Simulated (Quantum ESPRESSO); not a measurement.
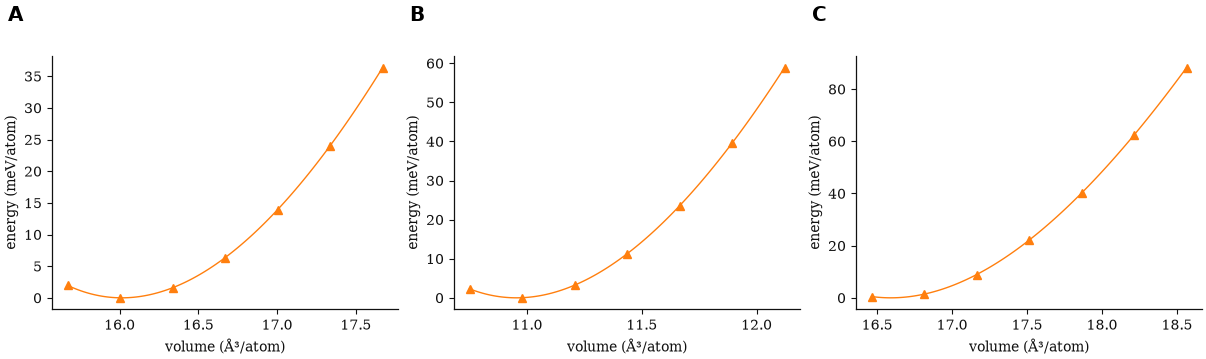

Each panel shows the energy against volume for one of these solids: Al, P6_3/mmc (No. 194); Cu, P6_3/mmc (No. 194); InPd, Pm-3m (No. 221).

Calculation (Quantum ESPRESSO 7.5): plane-wave DFT, no spin polarisation; energies at scaled volumes of the given cell, shape and fractions fixed, counted from the fit's minimum, third-order Birch-Murnaghan fit. Level: LDA.

**Match the panels to the solids.**

A is Al (energy from 0.01 meV/atom to 36.36 meV/atom, V0 16.01 Å³/atom, B0 81.6 GPa); B is Cu (energy from 0.02 meV/atom to 58.88 meV/atom, V0 10.95 Å³/atom, B0 186 GPa); C is InPd (energy from 0.48 meV/atom to 88.22 meV/atom, V0 16.59 Å³/atom, B0 157 GPa).

For Al, limits of the calculation: the atomic fractions, and in a volume scan the shape, are frozen while scaling, which makes layered, chain and framework solids too stiff.

For Cu, limits of the calculation: the atomic fractions, and in a volume scan the shape, are frozen while scaling, which makes layered, chain and framework solids too stiff.

Run times: 3 timed runs behind this (LDA equation of state; inputs of 2 atoms) needed 32 s to 3.9 min of wall time each, on 2 MPI ranks of Arm Neoverse V1 or Arm Neoverse V2. Launch command: `OMP_NUM_THREADS=1 mpirun -n 2 pw.x -nk 2 -in pw.in > pw.out`. The hosts were shared, so the times are rough.
